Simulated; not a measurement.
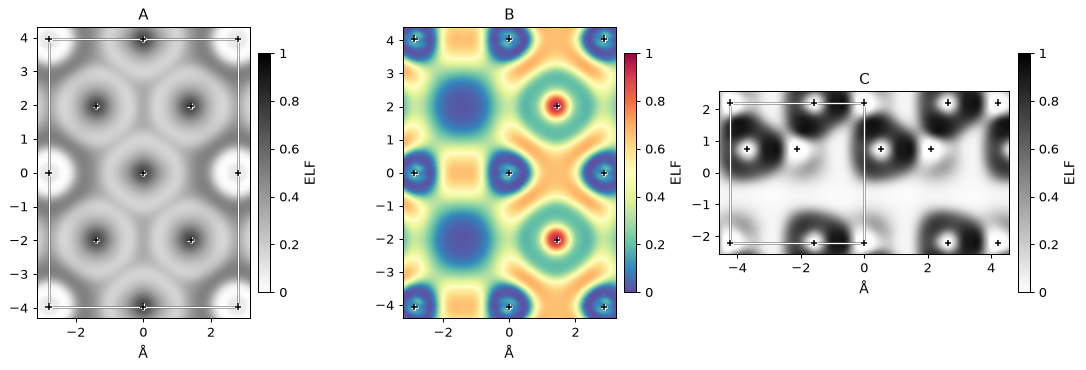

The ELF of 3 systems, each on a plane through atoms (crosses mark nuclei in the plane).

Level of theory: DFT r2SCAN, scalar-relativistic, plane waves, PAW.

System 1: BN, the (110) plane of the conventional cell. Space group P6₃mc; a cell that goes back to a database of computed crystals (as listed there, or changed since), not necessarily the ambient phase; computed pressure about −5 GPa in this cell.

System 2: Al₂Cu, the (11̄0) plane of the conventional cell. Space group Fm-3m; a cell that goes back to a database of computed crystals (as listed there, or changed since), not necessarily the ambient phase; computed without spin polarisation.

```yaml
crystal:
  lattice:
    - [4.05472, 4.05472, 0.00000]
    - [-4.05472, 4.05472, 0.00000]
    - [0.00000, 0.00000, 5.73398]
  atoms:
    - { symbol: Al, position: [0.25000, 0.25000, 0.25000] }
    - { symbol: Al, position: [0.25000, 0.75000, 0.75000] }
    - { symbol: Al, position: [0.75000, 0.75000, 0.25000] }
    - { symbol: Al, position: [0.75000, 0.25000, 0.75000] }
    - { symbol: Al, position: [0.25000, 0.75000, 0.25000] }
    - { symbol: Al, position: [0.25000, 0.25000, 0.75000] }
    - { symbol: Al, position: [0.75000, 0.25000, 0.25000] }
    - { symbol: Al, position: [0.75000, 0.75000, 0.75000] }
    - { symbol: Cu, position: [0.00000, 0.50000, 0.00000] }
    - { symbol: Cu, position: [0.00000, 0.00000, 0.50000] }
    - { symbol: Cu, position: [0.50000, 0.00000, 0.00000] }
    - { symbol: Cu, position: [0.50000, 0.50000, 0.50000] }
```

System 3: AlNi₃, the (011) plane of the conventional cell. Space group Fm-3m; a cell that goes back to a database of computed crystals (as listed there, or changed since), not necessarily the ambient phase; the program warned that a starting moment wasn't kept; spin-polarised, but the moments vanished.

```xyz
16
Lattice="5.6038 0.0000 0.0000 0.0000 5.6038 0.0000 0.0000 0.0000 5.6038" Properties=species:S:1:pos:R:3 pbc="T T T"
Al    2.8019    0.0000    0.0000
Al    0.0000    2.8019    0.0000
Al    0.0000    0.0000    2.8019
Al    2.8019    2.8019    2.8019
Ni    1.4009    1.4009    1.4009
Ni    4.2028    4.2028    1.4009
Ni    4.2028    1.4009    4.2028
Ni    1.4009    4.2028    4.2028
Ni    0.0000    0.0000    0.0000
Ni    2.8019    2.8019    0.0000
Ni    2.8019    0.0000    2.8019
Ni    0.0000    2.8019    2.8019
Ni    4.2028    1.4009    1.4009
Ni    1.4009    4.2028    1.4009
Ni    1.4009    1.4009    4.2028
Ni    4.2028    4.2028    4.2028
```

Question: Which map belongs to which system?

Answer: Panel A is system 3, AlNi₃: the plane holds Al and Ni. Al–Ni (2.43 Å): the ELF is about 0.40 at the midpoint. Panel B is system 2, Al₂Cu: the plane holds Al and Cu. Al–Cu (2.48 Å): the ELF peaks at about 0.70 between the atoms. Panel C is system 1, BN: the plane holds B and N. B–N (1.57 Å): the ELF peaks at about 0.95 between the atoms: a polar covalent bond.

Wall-clock times: r2SCAN single point (4 atoms), 10 s on 2 threads; r2SCAN cell relaxation (2 runs, 3 to 4 atoms), 88 s to 3.6 min each on one thread. They ran on various Arm Neoverse and Intel Xeon processors. Launch command of the longest: `dft run input.yaml --threads 1 --pin off --max-ram 2560MiB --backend cpu --events-out ev --progress --plain --runs-dir out`. This isn't a like-for-like benchmark. The hosts were shared, and the program was a development build.
